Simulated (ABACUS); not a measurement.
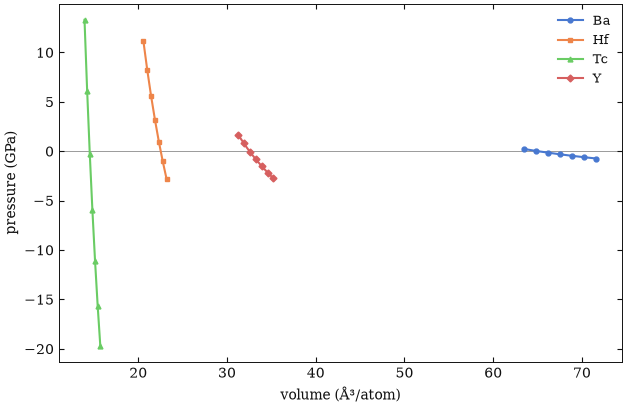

Figure. Pressure against volume, with one curve for each element, for Ba, Hf, Tc and Y (all in space group Fm-3m (No. 225)).

Settings that differ: Ba: density cutoff 3100 eV, wave cutoff 776 eV, k mesh 7×7×7; Hf: density cutoff 3160 eV, wave cutoff 789 eV, k mesh 10×10×10; Tc: density cutoff 4570 eV, wave cutoff 1140 eV, k mesh 12×12×12; Y: density cutoff 3970 eV, wave cutoff 993 eV, k mesh 9×9×9.

The fitted equilibrium volumes, smallest first, are Tc 14.524, Hf 22.529, Y 32.543, Ba 65.020 Å³/atom. The fitted bulk moduli, smallest first, are Ba 8.8, Y 39.1, Hf 102.8, Tc 296.8 GPa. For Ba, the pressure falls from 0.22 GPa at volume 63.51 Å³/atom to −0.74 GPa at 71.62 Å³/atom, and changes sign near 65.0 Å³/atom. For Hf, the pressure falls from 11.19 GPa at volume 20.57 Å³/atom to −2.84 GPa at 23.20 Å³/atom, and changes sign near 22.53 Å³/atom. For Tc, the pressure falls from 13.30 GPa at volume 13.94 Å³/atom to −19.71 GPa at 15.72 Å³/atom, and changes sign near 14.52 Å³/atom.

How it was computed, with ABACUS 3.10.1: DFT in plane waves or numerical atomic orbitals with pseudopotentials, no spin polarisation; energies at scaled volumes of the given cell, shape and fractions fixed, counted from the fit's minimum, third-order Birch-Murnaghan fit. Level: PBE.

- occupations: Fermi–Dirac
- smearing width: 0.05 eV
- potentials: PseudoDojo NC SR 0.4.1 PBE standard

Limits of the calculation: this release of the barium file is off (Ba).

Run times: 32 timed runs behind this (PBE equation of state) needed 2.4 to 42 s of wall time each (median 3.7 s), on 4 MPI ranks of Intel Xeon Platinum 8259CL (Skylake/Cascade Lake) or Intel Xeon Platinum 8488C (Sapphire Rapids). Launch command: `OMP_NUM_THREADS=1 mpirun -np 4 abacus > log`. The hosts were shared with other jobs.
